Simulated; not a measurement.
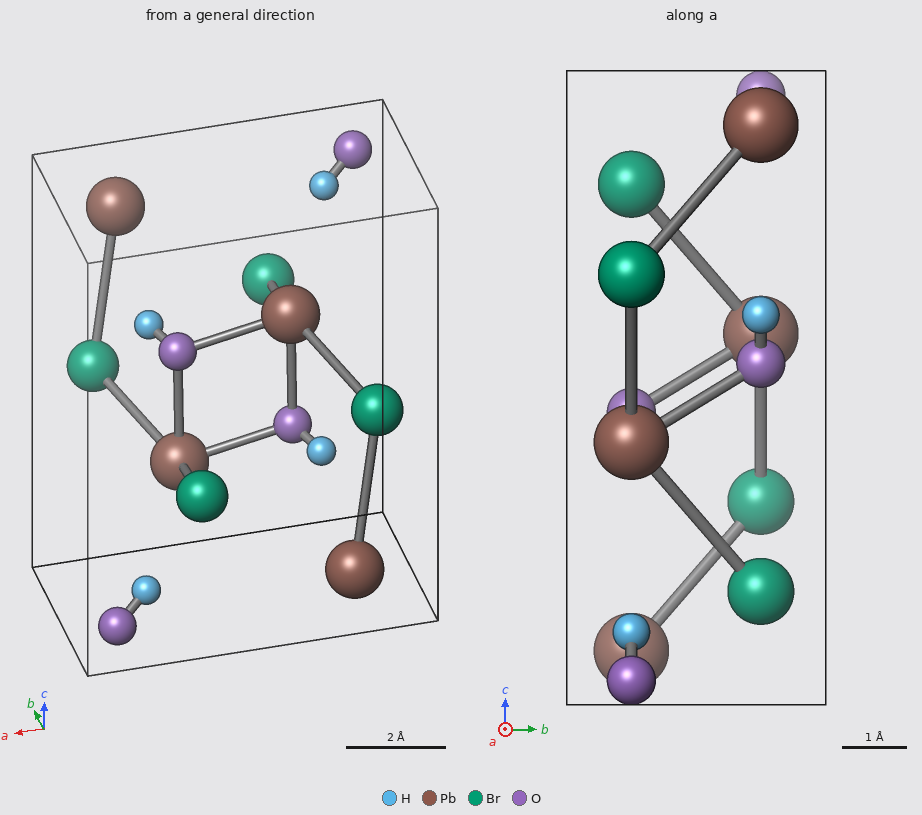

The crystal in a ball-and-stick representation, seen from a general direction and along the a axis. The parallelepiped is the conventional unit cell.

What ratio of elements does the structure have?

Answer. HPbBrO. The cell holds 4 H, 4 Pb, 4 Br, 4 O, counting shared atoms by their share.

Identify the Bravais lattice.

Answer. Primitive orthorhombic.

Identify the space group.

Answer. Pnma (No. 62), with H on 4c, Pb on 4c, Br on 4c and O on 4c.

The model was built from a structure based on an entry of the Crystallography Open Database. Relaxation method: DFT PBE+D3(BJ), scalar-relativistic, plane waves, PAW.

The PBE+D3(BJ) cell relaxation behind this (16 atoms in its input) needed 54 s on 4 threads of Arm Neoverse V2, with a peak memory of 1 GiB. The host was shared, so the time is rough. The program was a development build.
